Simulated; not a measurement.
**Run report: CaCo₂As₂, band-structure calculation (part 2 of 2)**

Continued. System: CaCo₂As₂ (10 atoms in the cell). Method: DFT r2SCAN, scalar-relativistic, plane waves, PAW, spin-polarised; cutoff 500 eV, 10×10×4 k-mesh, Gaussian smearing of 0.05 eV, collinear spins. The structure derives from a Materials Project entry.

Geometry of the input (Å; fractional positions):
```
3.9965  0.0000  0.0000
0.0000  3.9965  0.0000
0.0000  0.0000  10.1366
Ca 0.0000  0.0000  -0.0000
Co 0.0000  0.5000  0.2500
Co 0.5000  0.0000  0.2500
As 0.0000  0.0000  0.3639
As 0.0000  0.0000  0.6361
Ca 0.5000  0.5000  0.5000
Co 0.5000  1.0000  0.7500
Co 1.0000  0.5000  0.7500
As 0.5000  0.5000  0.8639
As 0.5000  0.5000  1.1361
```

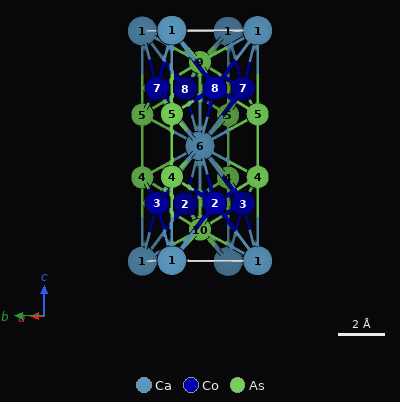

The structure (ball-and-stick view of the cell of the calculation, seen at an oblique angle; atoms are numbered from 1 in the order of the input).

### Output, continued
```
--- Forces (eV/Å), atoms counted from 1 ---
  atom   1  Ca     0.00000000     0.00000000     0.00002105
  atom   2  Co    -0.00000000     0.00000000     0.00000000
  atom   3  Co     0.00000000     0.00000000    -0.00000000
  atom   4  As     0.00000000     0.00000000    -0.00176796
  atom   5  As    -0.00000000     0.00000000     0.00176554
  atom   6  Ca    -0.00000000     0.00000000    -0.00002105
  atom   7  Co    -0.00000000     0.00000000     0.00000000
  atom   8  Co     0.00000000     0.00000000    -0.00000000
  atom   9  As     0.00000000     0.00000000    -0.00176554
  atom  10  As    -0.00000000     0.00000000     0.00176796
  max |Σ_I F_I| component: 5.55e-17 eV/Å
--- Stress (GPa, compression-positive) ---
       -0.011581       0.000000       0.000000
        0.000000      -0.011581      -0.000000
        0.000000      -0.000000      -0.009700
  P = ⅓ Tr σ = -0.0110 GPa (-0.110 kbar)
--- Band table (eV; the first three rows and the last of 126) ---
  k-point 0 ↑: bands = ["-85.0156", "-85.0087", "-83.7761", "-83.7687", "-47.0467", "-47.0467", "-47.0040", "-47.0040", "-46.6058", "-46.5966", "-45.6869", "-45.6869", "-45.6789", "-45.6689", "-45.6405", "-45.6405", "-28.9225", "-28.9223", "-22.9434", "-22.9424", "-22.9188", "-22.9188", "-22.9165", "-22.9165", "-22.9046", "-22.9046", "-22.9023", "-22.9023", "-22.9000", "-22.8989", "-22.8549", "-22.8524", "-22.8497", "-22.8472", "-22.8382", "-22.8365", "-22.8353", "-22.8334", "-9.0882", "-9.0882", "-9.0881", "-9.0881", "-9.0699", "-9.0576", "-0.3095", "0.7615", "0.9779", "2.7075", "7.1628", "8.1359", "9.6097", "9.6097", "9.9693", "9.9693", "10.0234", "10.0234", "10.1606", "10.1642", "10.3809", "10.3809", "10.5155", "11.8096", "11.8652", "12.4645", "12.5488", "12.6741", "12.7411", "12.7411", "12.7777", "12.9533", "13.3796", "13.3796", "14.0691", "14.7121", "14.8189", "14.9012", "15.3448", "15.3448", "15.4630", "16.5859", "16.5859", "16.6285", "17.1809", "17.7196", "17.8605", "17.9591", "18.2170", "18.4663", "18.6731", "18.6731", "18.6976", "19.2512", "19.2512", "19.9006", "20.0539", "20.0539", "20.1467", "20.4475", "20.5324", "22.7222", "23.1288", "23.1288", "24.2376", "24.2376", "25.1534", "25.6728", "26.1129", "26.8568", "27.0832", "27.2818", "27.2818", "27.5050", "27.5050", "27.8691", "27.8803", "27.9404"]
  k-point 1 ↑: bands = ["-85.0156", "-85.0087", "-83.7761", "-83.7687", "-47.0467", "-47.0467", "-47.0040", "-47.0040", "-46.6058", "-46.5966", "-45.6869", "-45.6869", "-45.6789", "-45.6689", "-45.6404", "-45.6404", "-28.9225", "-28.9223", "-22.9433", "-22.9426", "-22.9185", "-22.9185", "-22.9169", "-22.9169", "-22.9042", "-22.9042", "-22.9025", "-22.9025", "-22.8998", "-22.8991", "-22.8549", "-22.8525", "-22.8496", "-22.8472", "-22.8381", "-22.8368", "-22.8350", "-22.8335", "-9.0882", "-9.0882", "-9.0881", "-9.0881", "-9.0681", "-9.0594", "-0.2303", "0.3713", "1.4460", "2.5072", "7.3597", "8.0500", "9.6112", "9.6112", "9.9113", "9.9113", "10.1160", "10.1160", "10.1576", "10.1642", "10.3419", "10.3419", "10.4175", "11.8308", "11.8652", "12.4645", "12.5471", "12.6543", "12.7212", "12.7412", "12.7412", "12.9539", "13.3767", "13.3767", "13.5494", "14.8189", "14.8320", "15.3966", "15.4655", "15.4655", "15.8571", "16.3856", "16.3856", "16.7161", "16.9512", "17.8737", "17.9457", "18.0627", "18.3215", "18.4820", "18.7164", "18.7164", "18.7227", "19.1379", "19.1379", "19.3166", "19.4245", "20.0755", "20.4921", "20.4921", "21.2016", "22.5380", "22.5769", "22.5769", "24.4803", "24.4803", "25.5024", "26.1469", "26.2852", "26.2852", "26.5454", "26.6403", "27.2125", "27.3602", "27.9735", "28.0785", "28.2884", "28.2884"]
  k-point 2 ↑: bands = ["-85.0156", "-85.0087", "-83.7761", "-83.7687", "-47.0467", "-47.0467", "-47.0040", "-47.0040", "-46.6058", "-46.5966", "-45.6869", "-45.6869", "-45.6789", "-45.6689", "-45.6404", "-45.6404", "-28.9224", "-28.9224", "-22.9429", "-22.9429", "-22.9180", "-22.9180", "-22.9176", "-22.9176", "-22.9036", "-22.9036", "-22.9031", "-22.9031", "-22.8995", "-22.8994", "-22.8548", "-22.8525", "-22.8496", "-22.8472", "-22.8379", "-22.8371", "-22.8347", "-22.8337", "-9.0881", "-9.0881", "-9.0881", "-9.0881", "-9.0639", "-9.0636", "-0.0140", "0.0196", "2.0014", "2.0460", "7.7533", "7.7675", "9.6129", "9.6129", "9.8829", "9.8829", "10.1642", "10.1782", "10.2313", "10.2313", "10.2505", "10.2505", "10.2903", "11.8541", "11.8651", "12.4645", "12.5439", "12.6283", "12.6669", "12.7413", "12.7413", "12.9543", "13.3045", "13.3738", "13.3738", "14.8189", "14.9949", "15.2850", "15.6627", "15.6627", "16.1155", "16.1155", "16.5583", "16.7370", "17.5805", "17.6320", "17.8966", "17.9226", "18.5124", "18.5368", "18.5631", "18.8196", "18.8984", "18.8984", "18.8999", "18.8999", "19.3016", "19.3464", "21.4693", "21.4693", "21.4956", "21.4956", "21.9981", "22.0026", "25.2092", "25.2092", "25.2339", "25.2339", "26.1973", "26.2513", "26.3214", "26.4986", "27.6668", "27.7604", "28.2123", "28.2736", "28.6544", "28.7601"]
  k-point 62 ↓: bands = ["-85.0121", "-85.0121", "-83.7724", "-83.7724", "-47.0521", "-47.0521", "-47.0000", "-47.0000", "-46.6009", "-46.6009", "-45.6931", "-45.6931", "-45.6735", "-45.6735", "-45.6359", "-45.6359", "-28.9146", "-28.9146", "-22.9425", "-22.9425", "-22.9203", "-22.9203", "-22.9197", "-22.9197", "-22.9055", "-22.9055", "-22.9047", "-22.9047", "-22.8989", "-22.8989", "-22.8511", "-22.8511", "-22.8459", "-22.8459", "-22.8369", "-22.8369", "-22.8354", "-22.8354", "-9.1535", "-9.1535", "-9.1534", "-9.1534", "-9.0368", "-9.0368", "1.2075", "1.2075", "2.5975", "2.5975", "7.3852", "7.3852", "7.5055", "7.5055", "9.2122", "9.2122", "9.9100", "9.9100", "9.9646", "9.9646", "10.9358", "10.9358", "11.2404", "11.2404", "11.6713", "11.6713", "12.2323", "12.2323", "12.3459", "12.3459", "12.5047", "12.5047", "12.6395", "12.6395", "12.9777", "12.9777", "13.1183", "13.1183", "14.1774", "14.1774", "14.8128", "14.8128", "18.8403", "18.8403", "18.9608", "18.9608", "18.9638", "18.9638", "19.0330", "19.0330", "19.0725", "19.0725", "19.1323", "19.1323", "20.3631", "20.3631", "20.6091", "20.6091", "20.6513", "20.6513", "25.4216", "25.4216", "25.4731", "25.4731", "26.4705", "26.4705", "27.3173", "27.3173", "27.4677", "27.4677", "27.7356", "27.7356", "27.7698", "27.7698", "28.5298", "28.5298", "29.6825", "29.6825"]
--- Löwdin populations: 10 sites ---
  site symbol       q [e]    m [muB]
     0     Ca      8.4142     0.0000
     1     Co     16.6596     0.7583
     2     Co     16.6596     0.7583
     3     As     15.6675     0.0517
     4     As     15.6675    -0.0517
     5     Ca      8.4142     0.0000
     6     Co     16.6596    -0.7583
     7     Co     16.6596    -0.7583
     8     As     15.6675    -0.0517
     9     As     15.6675     0.0517
  spilling = 0.012588 (of n_electrons = 148.000000)
```

### File populations.tsv
```
# site	symbol	l	j	q_up	q_dn
# orbitals = lowdin
# n_electrons = 148.000000
# spilling = 0.012588
0	Ca	0_3S	-	0.994758	0.994758
0	Ca	0_4S	-	0.215836	0.215836
0	Ca	1_3P	-	2.996493	2.996493
1	Co	0_3S	-	0.990912	0.990927
1	Co	0_4S	-	0.289913	0.284944
1	Co	1_3P	-	2.997571	2.997413
1	Co	2_3D	-	4.430579	3.677358
2	Co	0_3S	-	0.990912	0.990927
2	Co	0_4S	-	0.289913	0.284944
2	Co	1_3P	-	2.997571	2.997413
2	Co	2_3D	-	4.430579	3.677358
3	As	0_4S	-	0.846054	0.835183
3	As	1_4P	-	2.014391	1.973532
3	As	2_3D	-	4.999197	4.999182
4	As	0_4S	-	0.835183	0.846054
4	As	1_4P	-	1.973533	2.014393
4	As	2_3D	-	4.999182	4.999197
5	Ca	0_3S	-	0.994758	0.994758
5	Ca	0_4S	-	0.215836	0.215836
5	Ca	1_3P	-	2.996493	2.996493
6	Co	0_3S	-	0.990927	0.990912
6	Co	0_4S	-	0.284945	0.289913
6	Co	1_3P	-	2.997413	2.997571
6	Co	2_3D	-	3.677356	4.430581
7	Co	0_3S	-	0.990927	0.990912
7	Co	0_4S	-	0.284945	0.289913
7	Co	1_3P	-	2.997413	2.997571
7	Co	2_3D	-	3.677356	4.430581
8	As	0_4S	-	0.835183	0.846054
8	As	1_4P	-	1.973533	2.014393
8	As	2_3D	-	4.999182	4.999197
9	As	0_4S	-	0.846054	0.835183
9	As	1_4P	-	2.014391	1.973532
9	As	2_3D	-	4.999197	4.999182
```

### Key numbers

| quantity | value |
| --- | --- |
| outcome | converged |
| space group (tolerance 0.01 Å) | I4/mmm (139) |
| electrons treated | 148 |
| free energy | −43633.8358 eV |
| Fermi energy | 13.831 eV |
| gap on the k-point mesh | none (metallic) |
| net moment of the cell | 0.00 μB |
| integrated absolute moment | 3.56 μB |
| pressure | −0.01 GPa |
| largest force (length of the vector) | 0.002 eV/Å |
| hardware | 4 threads of Intel Xeon @ 2.70GHz, 189 GiB of memory available, shared host |
| wall time | 3.3 min (CPU time 12 min) |
| peak memory | 3.2 GiB |

### Remarks

The program warns: no lower state was ruled out.
